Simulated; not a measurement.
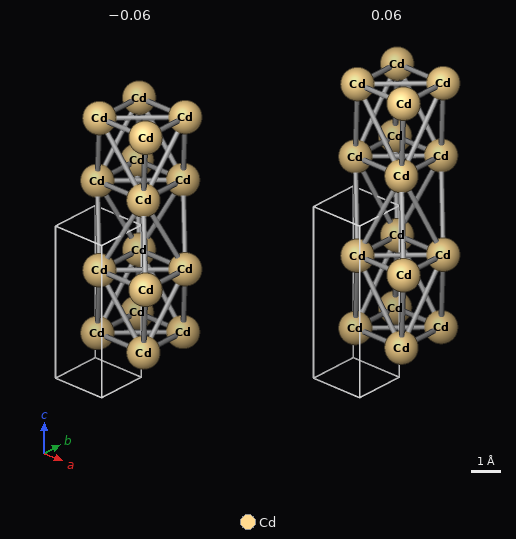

Solid Cd (set up in P6_3/mmc), under strain along c alone (the other axes held, atoms fixed by symmetry), with energies (extrapolated to zero smearing) counted from the relaxed crystal, which is the row at zero. The picture shows the first and the last member. Style: ball-and-stick. Shown: the cell of the calculation, repeated 2 × 2 × 2 with one cell outlined, slightly off an axis.

Computed with an electronic-structure code: DFT r2SCAN, scalar-relativistic, plane waves, PAW. (plane-wave cutoff 500 eV; k-point mesh 24 × 24 × 10; occupations gaussian; smearing width 0.1 eV; no spin polarisation)

| strain | energy (meV/atom) | a (Å) | c (Å) |
| --- | --- | --- | --- |
| −0.06 | 13.34 | 2.962 | 5.449 |
| −0.04 | ? | ? | ? |
| −0.02 | 0.95 | 2.962 | 5.681 |
| 0.0 | 0.00 | 2.962 | 5.797 |
| 0.02 | 1.77 | 2.962 | 5.913 |
| 0.04 | 5.82 | 2.962 | 6.029 |
| 0.06 | 10.95 | 2.962 | 6.145 |

### Fill in the missing row.

A parabola through three neighbouring rows (−0.06, −0.02, 0.0) gives, with Lagrange weights, (0.3333)(13.34) + (1.0000)(0.95) + (−0.3333)(0.00) = 5.40 meV/atom. The calculation gives 5.09 meV/atom (a = 2.962 Å, c = 5.565 Å). The estimate is 0.31 meV/atom too high. From the first member to the last: Cd–Cd 3.217 → 3.516 Å.

The whole series:

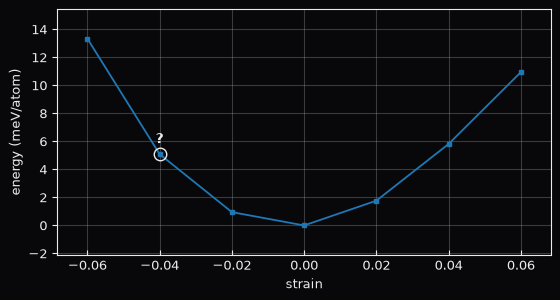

Whether another phase lies lower wasn't checked.

Cost: 7 of the runs behind this (r2SCAN single point; inputs of 2 atoms) needed 28 to 38 s of wall time each (median 32 s), on one thread of Arm Neoverse V2. Launch command: `dft run input.yaml --threads 1 --pin off --max-ram 2560MiB --backend cpu --events-out ev --progress --plain --runs-dir out`. The hosts were shared with other jobs. The program was a development build.
